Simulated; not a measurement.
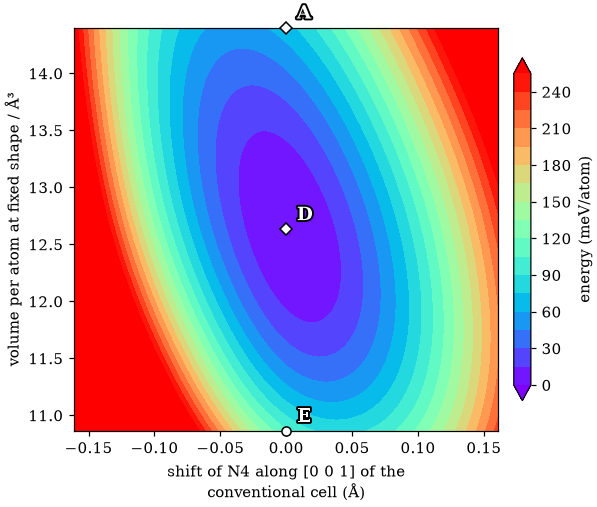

LiMgBN2 (I-4m2, No. 119; 5 atoms in the cell). The energy is mapped over a free internal coordinate and the cell. First axis: shift of N4 along [0 0 1] of the conventional cell, Cartesian (0 0 1), its symmetry partners moved as symmetry demands (measured in the relaxed cell). Second axis: volume per atom at fixed shape. Nothing is relaxed (all other coordinates fixed). The grid has 5 × 5 points. Points are written as (first, second). All energies are given in meV/atom relative to the lowest grid point. Theory: DFT PBEsol, scalar-relativistic, plane waves, PAW. Settings: cutoff 520 eV, k-mesh 8×8×8, gaussian smearing 0.05 eV, no spin polarisation.

In the figure: filled contours, one colour for all values above the top of the scale, lettered points. Between grid points the surface is interpolated.

Q: Is A the lowest point of the computed grid?

A: No. A lies 69 meV/atom above the lowest grid point, which is at (0.000 Å, 12.63 Å³).

Q: Rank the lettered points by energy, lowest first.

A: D (0 meV/atom), A (69 meV/atom), E (107 meV/atom).

Cost: the run behind this (5 atoms in its input) needed 7.4 min of wall time on one thread of Arm Neoverse N1. Launch command: `dft run input.yaml --threads 1 --pin off --max-ram 2048MiB --backend cpu --events-out ev --progress --plain --runs-dir out`. The host was shared with other jobs. The program was a development build.
